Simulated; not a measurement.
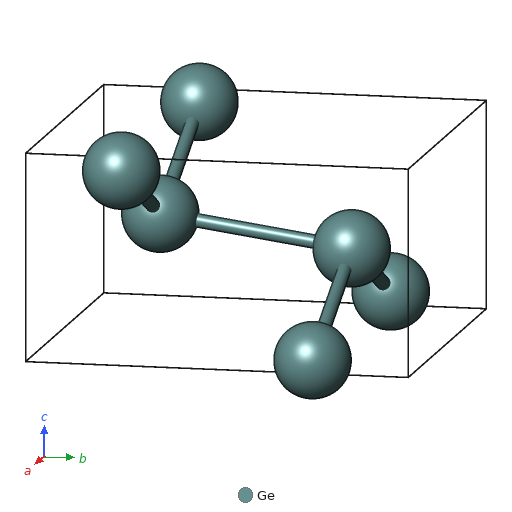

System: Ge, space group Imma (No. 74). The picture shows the conventional cell.

Starting cell:
```cif
data_structure
_symmetry_space_group_name_H-M 'P 1'
_symmetry_Int_Tables_number 1
_cell_length_a 3.9143
_cell_length_b 3.9143
_cell_length_c 3.9143
_cell_angle_alpha 100.767
_cell_angle_beta 94.744
_cell_angle_gamma 136.925
_cell_volume 38.03
loop_
_atom_site_label
_atom_site_type_symbol
_atom_site_fract_x
_atom_site_fract_y
_atom_site_fract_z
_atom_site_occupancy
Ge1 Ge 0.31406 0.06406 0.25000 1
Ge2 Ge 0.68594 0.93594 0.75000 1
```

How it was computed, with an electronic-structure code: plane-wave DFT, no spin polarisation; energies at scaled volumes of the given cell, shape and fractions fixed, counted from the fit's minimum, third-order Birch-Murnaghan fit. Level: PBE.

k mesh 11×11×11; occupations Fermi–Dirac; smearing width 0.05 eV; potentials built-in PAW; wave cutoff 420 eV; density cutoff 1680 eV.

What does the calculation give for the energy and pressure against volume? The volume takes the values 17.87, 18.25, 18.63, 19.01, 19.39, 19.78, 20.16 Å³/atom.

A third-order Birch–Murnaghan fit gives V0 = 19.33 Å³/atom, B0 = 67.5 GPa and B′ = 4.9. The energy is 26.90 meV/atom at volume 17.87 Å³/atom and 6.85 meV/atom at 20.16 Å³/atom; the lowest computed point is at volume 19.39 Å³/atom (0.05 meV/atom), and no other minimum shows. The pressure falls from 6.39 GPa at volume 17.87 Å³/atom to −2.55 GPa at 20.16 Å³/atom, and changes sign near 19.33 Å³/atom.

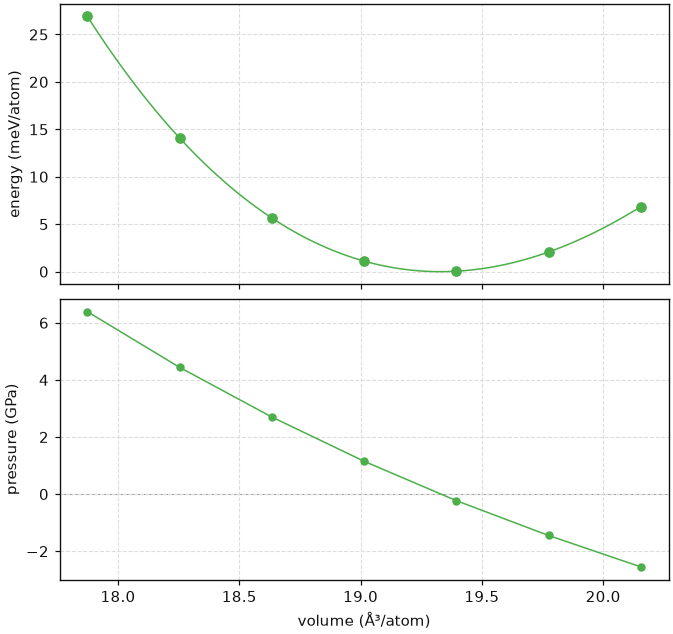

Note: the atomic fractions, and in a volume scan the shape, are frozen while scaling, which makes layered, chain and framework solids too stiff.

Time and hardware: the PBE equation of state behind this (2 atoms in its input) needed 19 s of wall time on 2 threads of Intel Xeon 6975P-C (Granite Rapids). The host was shared with other jobs. The program was a development build.
